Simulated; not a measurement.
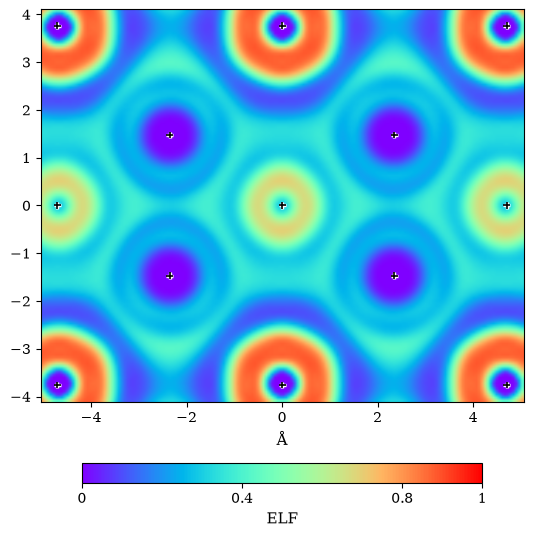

The electron localisation function on a plane through atoms (crosses mark nuclei in the plane).

The calculation used an electronic-structure code, Kohn-Sham DFT of a periodic cell, PBE, built-in PAW.

Candidates:
A. CeIn₅Ir, a = 4.70 Å, b = 4.70 Å, c = 7.52 Å, α = 90.00°, β = 90.00°, γ = 90.00°. Space group P4/mmm; a cell that goes back to a database of computed crystals (as listed there, or changed since), not necessarily the ambient phase; no Hubbard U on the f states and no spin–orbit coupling.
B. Si₃N₄, a = 4.13 Å, b = 4.13 Å, c = 4.13 Å, α = 90.00°, β = 90.00°, γ = 90.00°. Space group P-43m; a generated structure, not necessarily the stable one.
C. TiS₂, a = 3.41 Å, b = 3.41 Å, c = 5.70 Å, α = 90.00°, β = 90.00°, γ = 120.00°. Space group P-3m1.

Q: Which candidate gave the map?

A: Candidate A: CeIn₅Ir on the (100) plane of the conventional cell, which holds Ir, Ce and In. In–Ir (2.78 Å): the ELF is about 0.35 at the midpoint. In–In (2.95 Å): the ELF is about 0.30 at the midpoint: no shared electron pair shows on this line.

Wall times: PBE cell relaxation (7 atoms), 2.5 s on 4 threads; PBE single point (2 runs, 3 to 7 atoms), 2.2 to 7.5 s each on 1 to 4 threads. They ran on Arm Neoverse V1 or Intel Xeon at 2.3 GHz. The times give a sense of scale, and aren't a controlled comparison. The hosts were shared with other jobs. The program was a development build.
